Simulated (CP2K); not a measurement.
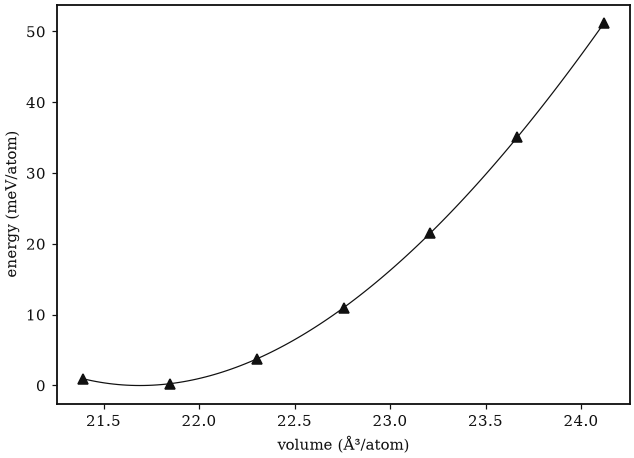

The picture above shows the energy against volume.

Computed with CP2K 2026.2: DFT in Gaussian orbitals with a plane-wave density, no spin polarisation; energies at scaled volumes of the given cell, shape and fractions fixed, counted from the fit's minimum, third-order Birch-Murnaghan fit. Level: LDA.

For which of these solids was it computed?
A. BP, F-43m (No. 216)
B. ZnSe, F-43m (No. 216)
C. ScF₃, Pm-3m (No. 221)

B, ZnSe: energy from 0.25 meV/atom to 51.21 meV/atom, V0 21.69 Å³/atom, B0 73.4 GPa. The others give: BP, energy from 0.07 meV/atom to 52.98 meV/atom, V0 11.25 Å³/atom, B0 174 GPa; ScF₃, energy from 0.44 meV/atom to 37.45 meV/atom, V0 15.68 Å³/atom, B0 107 GPa.

Timing: 3 timed runs behind this (LDA equation of state; inputs of 2 to 4 atoms) took 2.4 to 4.5 min of wall time each, on 1 to 4 threads of Arm Neoverse V1 or Arm Neoverse V2. The hosts were shared with other jobs.
